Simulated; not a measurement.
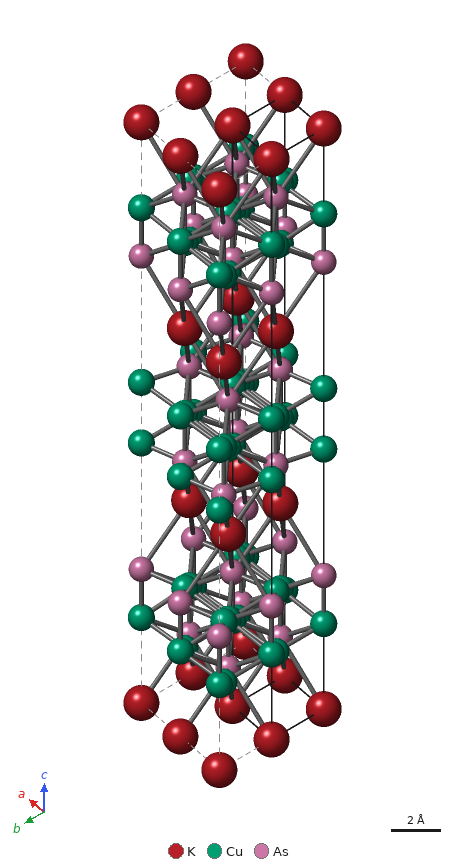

View from a general direction, drawn as a ball-and-stick model. The structure is repeated 2×2×1 times; solid lines mark one conventional unit cell. Cell: a = 3.804 Å, b = 3.804 Å, c = 26.407 Å, α = 90.00°, β = 90.00°, γ = 120.00°.

- Formula: KCu4As2.
- It takes space group R-3m (No. 166) on a rhombohedral (trigonal R) lattice.
- Counting shared atoms by their share gives 3 K, 12 Cu, 6 As, or 21 atoms.
- Counting contacts within bonding distance, the coordination numbers are K 6, Cu 6 to 10 (mean 8.0) and As 10. Some metal-metal contacts may not be counted.

The model was built from a structure listed in the Materials Project. The cell was then strained or its atoms displaced on purpose. The program was used for an electronic-structure calculation on it.

At this level of theory the cell isn't at rest (compressed, at 26 GPa and forces up to 4.2 eV/Å), so its distances can differ from those at equilibrium, the more so the softer the solid.

Run time: the PBEsol single point behind this (7 atoms in its input) took 92 s of wall time on one thread (processor not recorded). The program was a development build.
